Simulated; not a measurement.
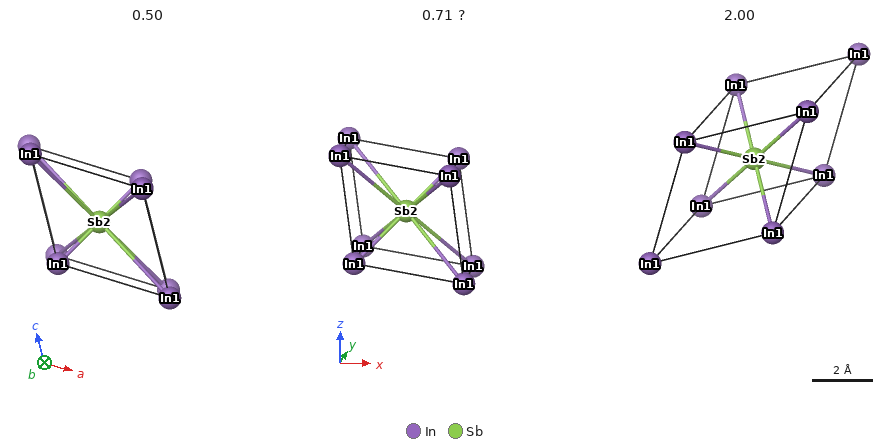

Solid InSb (Pm-3m): the ratio of the cell's length along [111] to its lengths across, counted as 1 for the reference, is changed at fixed volume (a trigonal path), with the atoms kept at their fractional coordinates. x, y and z are the Cartesian axes of the input. Style: ball-and-stick. Shown: the cell of the calculation, slightly off an axis.

Level of theory: DFT PBE+D3(BJ), scalar-relativistic, plane waves, PAW. Set-up: plane-wave cutoff 420 eV; k-point mesh 14 × 14 × 14; occupations gaussian; smearing width 0.15 eV; no spin polarisation. Energies (free energies at the smearing named) are counted from the cell as listed in its source, which wasn't relaxed.

```json
{"axial ratio over its reference value": "0.50", "ΔE (meV/atom)": "3920"}
{"axial ratio over its reference value": "0.60", "ΔE (meV/atom)": "1487"}
{"axial ratio over its reference value": "0.71", "ΔE (meV/atom)": "?"}
{"axial ratio over its reference value": "0.85", "ΔE (meV/atom)": "64"}
{"axial ratio over its reference value": "0.93", "ΔE (meV/atom)": "8"}
{"axial ratio over its reference value": "1.00", "ΔE (meV/atom)": "0"}
{"axial ratio over its reference value": "1.08", "ΔE (meV/atom)": "6"}
{"axial ratio over its reference value": "1.20", "ΔE (meV/atom)": "26"}
{"axial ratio over its reference value": "1.41", "ΔE (meV/atom)": "33"}
{"axial ratio over its reference value": "1.70", "ΔE (meV/atom)": "−55"}
{"axial ratio over its reference value": "2.00", "ΔE (meV/atom)": "−81"}
```

**Estimate the missing energy from the other rows, and compare with the calculation.**

A straight line between the two neighbours gives 861 meV/atom. A cubic through the four nearest rows (0.50, 0.60, 0.85, 0.93) gives, with Lagrange weights, (−0.2251)(3920) + (0.7840)(1487) + (0.7260)(64) + (−0.2849)(8) = 328 meV/atom. The calculation gives 446 meV/atom, so the cubic is 118 meV/atom too low and the straight line 415 meV/atom too high, as the curve bends upwards here.

The whole profile:

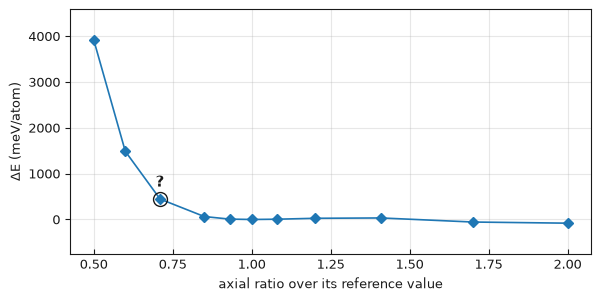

Timing: 11 of the runs behind this (PBE+D3(BJ) single point; inputs of 2 atoms) took 4.8 to 19 s of wall time each (median 13 s), on one thread of Intel Xeon at 2.7 GHz. Launch command: `dft run input.yaml --threads 1 --pin off --max-ram 2560MiB --backend cpu --events-out ev --progress --plain --runs-dir out`. The hosts were shared with other jobs. The program was a development build.
